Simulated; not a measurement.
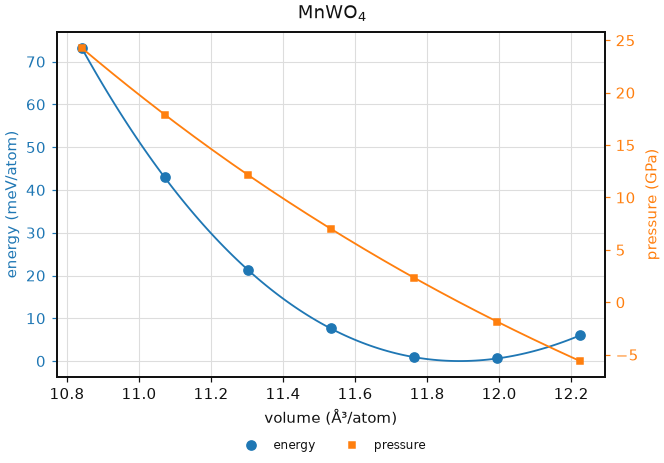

Method: plane-wave DFT, collinear spins; energies at scaled volumes of the given cell, shape and fractions fixed, counted from the fit's minimum, third-order Birch-Murnaghan fit. Level: PBE, collinear spin.

```
       setting        value
        k mesh        6×5×6
   occupations  Fermi–Dirac
smearing width      0.05 eV
    potentials   built-in PAW
   wave cutoff       420 eV
density cutoff      1680 eV
```

Cell as given: a = 4.824 Å, b = 5.750 Å, c = 4.990 Å, α = 90.00°, β = 91.18°, γ = 90.00°; 12 atoms.

Energy and pressure against volume for MnWO₄, space group P2/c (No. 13).

A third-order Birch–Murnaghan fit gives V0 = 11.89 Å³/atom, B0 = 215 GPa and B′ = 4.4. The energy is 73.23 meV/atom at volume 10.84 Å³/atom and 6.01 meV/atom at 12.22 Å³/atom; the lowest computed point is at volume 11.99 Å³/atom (0.60 meV/atom), and no other minimum shows. The pressure falls from 24.28 GPa at volume 10.84 Å³/atom to −5.61 GPa at 12.22 Å³/atom, and changes sign near 11.89 Å³/atom.

Keep in mind: a known weakness of the program can leave such a cell on a higher state; shape and atomic fractions are frozen while scaling, which makes layered, chain and framework solids too stiff.

Timing: the PBE equation of state behind this (12 atoms in its input) needed 4.2 min of wall time on 4 threads of Arm Neoverse V1. The host was shared with other jobs. The program was a development build.
